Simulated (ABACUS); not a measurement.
## Ag$_{2}$S: band-structure run (part 1 of 2)

- system: Ag$_{2}$S (Fm-3m, 3 atoms in the cell)
- method: Kohn-Sham DFT of a periodic cell, TASK, SG15 ONCV 1.2 PBE, no spin polarisation (ABACUS 3.10.1)

The structure derives from a Materials Project entry. It belongs to a series of runs on one base structure; here: bands on the converged density.

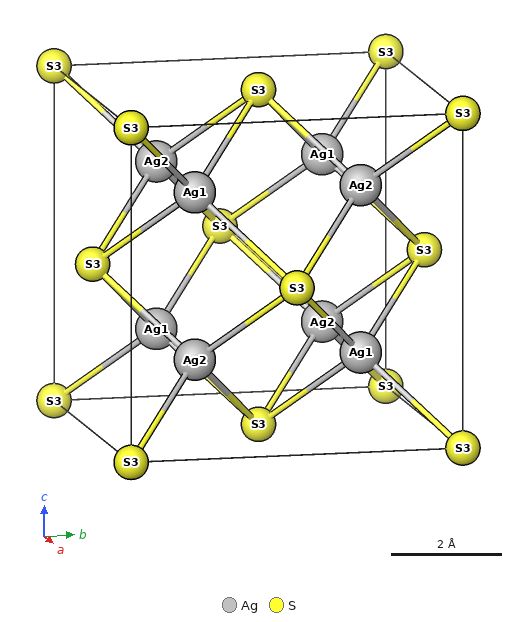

The input geometry (ball-and-stick view of the cell 4 times as large as that of the calculation, set on its symmetry axes, seen slightly off an axis; atoms are numbered from 1 in the order of the input). Near neighbours in the crystal (not all of them lie inside the picture): Ag has 4 S at 2.71 Å; S has 8 Ag at 2.71 Å.

The input:
```
INPUT_PARAMETERS
suffix              Ag2S
calculation         nscf
basis_type          pw
pseudo_dir          ./
symmetry            -1
dft_functional      MGGA_X_TASK+LDA_C_PW
ecutwfc             95.0
pseudo_rcut         10
nspin               1
nbands              33
ks_solver           dav
smearing_method     fd
smearing_sigma      0.00367493
scf_thr             1e-08
scf_nmax            100
mixing_type         broyden
mixing_beta         0.7
mixing_tau          1
init_chg            file
pw_diag_thr         1e-07
out_band            1
kpar                4
```

File STRU:
```
ATOMIC_SPECIES
Ag 107.8682 Ag_ONCV_PBE-1.2.upf
S 32.0600 S_ONCV_PBE-1.2.upf

LATTICE_CONSTANT
8.3487839371

LATTICE_VECTORS
0.0000000000 0.7071067812 0.7071067812
0.7071067812 0.0000000000 0.7071067812
0.7071067812 0.7071067812 0.0000000000

ATOMIC_POSITIONS
Cartesian

Ag
0.0
2
0.3535533906 0.3535533906 0.3535533906 1 1 1
1.0606601718 1.0606601718 1.0606601718 1 1 1

S
0.0
1
0.0000000000 0.0000000000 0.0000000000 1 1 1
```

File KPT:
```
K_POINTS
12
Line
0.00000000 0.00000000 0.00000000 10 // G
0.50000000 0.00000000 0.50000000 10 // X
0.50000000 0.25000000 0.75000000 10 // W
0.37500000 0.37500000 0.75000000 10 // K
0.00000000 0.00000000 0.00000000 10 // G
0.50000000 0.50000000 0.50000000 10 // L
0.62500000 0.25000000 0.62500000 10 // U
0.50000000 0.25000000 0.75000000 10 // W
0.50000000 0.50000000 0.50000000 10 // L
0.37500000 0.37500000 0.75000000 1 // K
0.62500000 0.25000000 0.62500000 10 // U
0.50000000 0.00000000 0.50000000 1 // X
```

Machine: 4 threads of AMD EPYC (Zen 5), 16 GiB of memory available, shared host.

Run as:
```bash
OMP_NUM_THREADS=1 mpirun -np 4 abacus > log
```

The program's output:
```
ABACUS v3.10.1

               Atomic-orbital Based Ab-initio Computation at UStc

 ------------------------------------------------------------------------------------

 READING GENERAL INFORMATION
                           global_out_dir = OUT.Ag2S/
                           global_in_card = INPUT
                               pseudo_dir = ./
                              orbital_dir =
                                    DSIZE = 4
                                    GSIZE = 1

 READING UNITCELL INFORMATION
                                    ntype = 2
                  lattice constant (Bohr) = 8.34878
              lattice constant (Angstrom) = 4.41798

 READING ATOM TYPE 1
                               atom label = Ag
                      L=0, number of zeta = 1
                      L=1, number of zeta = 1
                      L=2, number of zeta = 1
             number of atom for this type = 2

 READING ATOM TYPE 2
                               atom label = S
                      L=0, number of zeta = 1
                      L=1, number of zeta = 1
                      L=2, number of zeta = 1
             number of atom for this type = 1

                        TOTAL ATOM NUMBER = 3
CARTESIAN COORDINATES ( UNIT =       8.348783937100 Bohr ).
    atom                   x                   y                   z     mag                  vx                  vy                  vz
tauc_Ag1            0.3535533906        0.3535533906        0.3535533906  0.0000        0.0000000000        0.0000000000        0.0000000000
tauc_Ag2            1.0606601718        1.0606601718        1.0606601718  0.0000        0.0000000000        0.0000000000        0.0000000000
tauc_S1            0.0000000000        0.0000000000        0.0000000000  0.0000        0.0000000000        0.0000000000        0.0000000000

                          Volume (Bohr^3) = 411.486
                             Volume (A^3) = 60.9758

 Lattice vectors: (Cartesian coordinate: in unit of a_0)
                   +0           +0.707107           +0.707107
            +0.707107                  +0           +0.707107
            +0.707107           +0.707107                  +0
 Reciprocal vectors: (Cartesian coordinate: in unit of 2 pi/a_0)
            -0.707107           +0.707107           +0.707107
            +0.707107           -0.707107           +0.707107
            +0.707107           +0.707107           -0.707107
 The esolver type has been set to : ksdft_pw

                PAO radial cut off (Bohr) = 10

 Read in pseudopotential file is Ag_ONCV_PBE-1.2.upf
                     pseudopotential type = NC
          exchange-correlation functional = PBE
                 nonlocal core correction = 0
                        valence electrons = 19
                                     lmax = 2
                           number of zeta = 0
                     number of projectors = 6
                           L of projector = 0
                           L of projector = 0
                           L of projector = 1
                           L of projector = 1
                           L of projector = 2
                           L of projector = 2
 XC functional updated to : MGGA_X_TASK+LDA_C_PW
          exchange-correlation functional = MGGA_X_TASK+LDA_C_PW
                PAO radial cut off (Bohr) = 10

 Read in pseudopotential file is S_ONCV_PBE-1.2.upf
                     pseudopotential type = NC
          exchange-correlation functional = PBE
                 nonlocal core correction = 0
                        valence electrons = 6
                                     lmax = 1
                           number of zeta = 0
                     number of projectors = 4
                           L of projector = 0
                           L of projector = 0
                           L of projector = 1
                           L of projector = 1
 XC functional updated to : MGGA_X_TASK+LDA_C_PW
          exchange-correlation functional = MGGA_X_TASK+LDA_C_PW
     initial pseudo atomic orbital number = 0

 SETUP THE ELECTRONS NUMBER
            electron number of element Ag = 19
      total electron number of element Ag = 38
             electron number of element S = 6
       total electron number of element S = 6
            AUTOSET number of electrons:  = 44
                           occupied bands = 22
                                   NBANDS = 33
                                   NLOCAL = 27

%%%%%%%%%%%%%%%%%%%%%%%%%%%%%%%%%%%%%%%%%%%%%%%%%%%%%%%%%%%%%%%%%%%%%%%%%%%%%%%%%%%%%%%%%%%%%%%%%%%%%%%%%%
 Warning: the number of valence electrons in pseudopotential > 11 for Ag: [Kr] 4d10 5s1
 Pseudopotentials with additional electrons can yield (more) accurate outcomes, but may be less efficient.
 If you're confident that your chosen pseudopotential is appropriate, you can safely ignore this warning.
%%%%%%%%%%%%%%%%%%%%%%%%%%%%%%%%%%%%%%%%%%%%%%%%%%%%%%%%%%%%%%%%%%%%%%%%%%%%%%%%%%%%%%%%%%%%%%%%%%%%%%%%%%

 SETUP THE PLANE WAVE BASIS
 energy cutoff for charge/potential (unit:Ry) = 380
            fft grid for charge/potential = [ 54, 54, 54 ]
                        fft grid division = [ 1, 1, 1 ]
        big fft grid for charge/potential = [ 54, 54, 54 ]
                                     nbxx = 157464
                                     nrxx = 157464

 SETUP PLANE WAVES FOR CHARGE/POTENTIAL
                    number of plane waves = 51445
                         number of sticks = 1813

 PARALLEL PW FOR CHARGE/POTENTIAL
     PROC   COLUMNS(POT)             PW
        1           1813          51445
 --------------- sum -------------------
        1           1813          51445
                            number of |g| = 450
                                  max |g| = 669.5
                                  min |g| = 0

----------- Double Check Mixing Parameters Begin ------------
mixing_type: broyden
mixing_beta: 0.7
mixing_gg0: 1
mixing_gg0_min: 0.1
mixing_ndim: 8
----------- Double Check Mixing Parameters End ------------

 SETUP K-POINTS
                                    nspin = 1
                                   nkstot = 102
K-POINTS DIRECT COORDINATES
 KPOINTS    DIRECT_X    DIRECT_Y    DIRECT_Z  WEIGHT
       1  0.00000000  0.00000000  0.00000000  1.0000
       2  0.05000000  0.00000000  0.05000000  1.0000
       3  0.10000000  0.00000000  0.10000000  1.0000
       4  0.15000000  0.00000000  0.15000000  1.0000
       5  0.20000000  0.00000000  0.20000000  1.0000
       6  0.25000000  0.00000000  0.25000000  1.0000
       7  0.30000000  0.00000000  0.30000000  1.0000
       8  0.35000000  0.00000000  0.35000000  1.0000
       9  0.40000000  0.00000000  0.40000000  1.0000
      10  0.45000000  0.00000000  0.45000000  1.0000
      11  0.50000000  0.00000000  0.50000000  1.0000
      12  0.50000000  0.02500000  0.52500000  1.0000
      13  0.50000000  0.05000000  0.55000000  1.0000
      14  0.50000000  0.07500000  0.57500000  1.0000
      15  0.50000000  0.10000000  0.60000000  1.0000
      16  0.50000000  0.12500000  0.62500000  1.0000
      17  0.50000000  0.15000000  0.65000000  1.0000
      18  0.50000000  0.17500000  0.67500000  1.0000
      19  0.50000000  0.20000000  0.70000000  1.0000
      20  0.50000000  0.22500000  0.72500000  1.0000
      21  0.50000000  0.25000000  0.75000000  1.0000
      22  0.48750000  0.26250000  0.75000000  1.0000
      23  0.47500000  0.27500000  0.75000000  1.0000
      24  0.46250000  0.28750000  0.75000000  1.0000
      25  0.45000000  0.30000000  0.75000000  1.0000
      26  0.43750000  0.31250000  0.75000000  1.0000
      27  0.42500000  0.32500000  0.75000000  1.0000
      28  0.41250000  0.33750000  0.75000000  1.0000
      29  0.40000000  0.35000000  0.75000000  1.0000
      30  0.38750000  0.36250000  0.75000000  1.0000
[... 72 further k points ...]

           k-point number in this process = 26
       minimum distributed K point number = 25

[... K-POINTS CARTESIAN COORDINATES: 26 rows ...]

[... K-POINTS DIRECT COORDINATES: 26 rows ...]

 SETUP PLANE WAVES FOR WAVE FUNCTIONS
     energy cutoff for wavefunc (unit:Ry) = 95
              fft grid for wave functions = [ 54, 54, 54 ]
                    number of plane waves = 7727
                         number of sticks = 511

 PARALLEL PW FOR WAVE FUNCTIONS
     PROC   COLUMNS(POT)             PW
        1            511           7727
 --------------- sum -------------------
        1            511           7727

 SETUP NONLOCAL PSEUDOPOTENTIALS IN PLANE WAVE BASIS
 Ag non-local projectors:
 projector 1 L=0
 projector 2 L=0
 projector 3 L=1
 projector 4 L=1
 projector 5 L=2
 projector 6 L=2
 S non-local projectors:
 projector 1 L=0
 projector 2 L=0
 projector 3 L=1
 projector 4 L=1
      TOTAL NUMBER OF NONLOCAL PROJECTORS = 44

 Init Non-Local PseudoPotential table :
 Init Non-Local-Pseudopotential done.

                                     npwx = 6476

 -------------------------------------------
 NONSELF-CONSISTENT
 -------------------------------------------
                                 init_chg = file
 try to read charge from file
 Read in the charge density: OUT.Ag2S//Ag2S-CHARGE-DENSITY.restart
 try to read kinetic energy density from file
 Read in the kinetic energy density: OUT.Ag2S//Ag2S-TAU-DENSITY.restart

 PW ALGORITHM --------------- ION=   1  ELEC=   1--------------------------------

 k(1/102) Iter steps (avg)=12 threshold=1e-07

 k(2/102) Iter steps (avg)=12 threshold=1e-07

 k(3/102) Iter steps (avg)=12 threshold=1e-07
 k(4/102) Iter steps (avg)=15 threshold=1e-07

 k(5/102) Iter steps (avg)=26 threshold=1e-07
 k(6/102) Iter steps (avg)=20 threshold=1e-07
 k(7/102) Iter steps (avg)=20 threshold=1e-07
 k(8/102) Iter steps (avg)=22 threshold=1e-07
 k(9/102) Iter steps (avg)=21 threshold=1e-07
 k(10/102) Iter steps (avg)=20 threshold=1e-07
 k(11/102) Iter steps (avg)=22 threshold=1e-07
 k(12/102) Iter steps (avg)=32 threshold=1e-07

 k(13/102) Iter steps (avg)=33 threshold=1e-07
 k(14/102) Iter steps (avg)=39 threshold=1e-07

 k(15/102) Iter steps (avg)=30 threshold=1e-07
 k(16/102) Iter steps (avg)=22 threshold=1e-07
 k(17/102) Iter steps (avg)=21 threshold=1e-07
 k(18/102) Iter steps (avg)=20 threshold=1e-07
 k(19/102) Iter steps (avg)=17 threshold=1e-07
 k(20/102) Iter steps (avg)=18 threshold=1e-07
```

Hardware: the ABACUS run behind this (3 atoms in its input, one SCF iteration), on 4 MPI ranks of AMD EPYC 9R45 (Zen 5).
